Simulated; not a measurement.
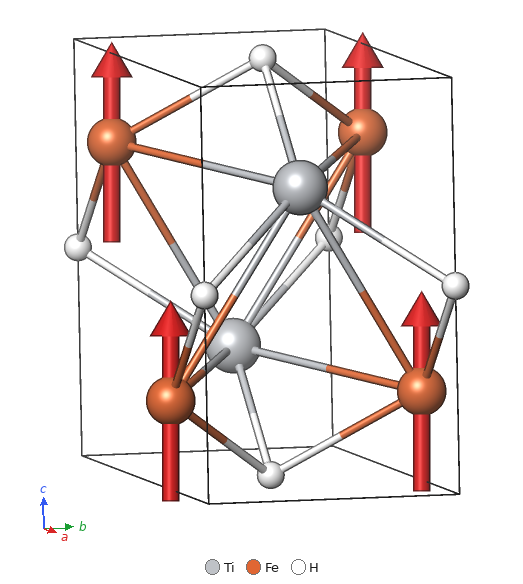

An orthographic ball-and-stick view of the structure, slightly off an axis. Thin lines show the simulation cell, with boundary atoms drawn in all their periodic places. Arrows are the site magnetic moments above 0.25 μB (those induced on non-metal atoms are left out); longer means larger, and red and blue are up and down (without spin-orbit coupling the axis itself is arbitrary).

This is the state reached for TiFeH. Computational set-up: DFT PBE, scalar-relativistic, plane waves, PAW, 420 eV cutoff, an 8×10×8 mesh of k-points, Gaussian smearing of 0.1 eV, collinear spins.

**What is the magnetic arrangement?**

Parallel main moments (within this cell). Site moments: 2 Fe +0.5 μB. The net spin moment of the whole cell is 0.8 μB, including what lies between the atoms and on sites without an arrow.

Starting structure: a structure based on an entry of the Crystallography Open Database. This is the structure after a relaxation with the program, DFT PBE, scalar-relativistic, plane waves, PAW.

Run time: the PBE cell relaxation behind this (6 atoms in its input) took 76 s (wall time) on 2 threads of Arm Neoverse V1, with a peak memory of 0.66 GiB. The host was shared, so the time is rough. The program was a development build.
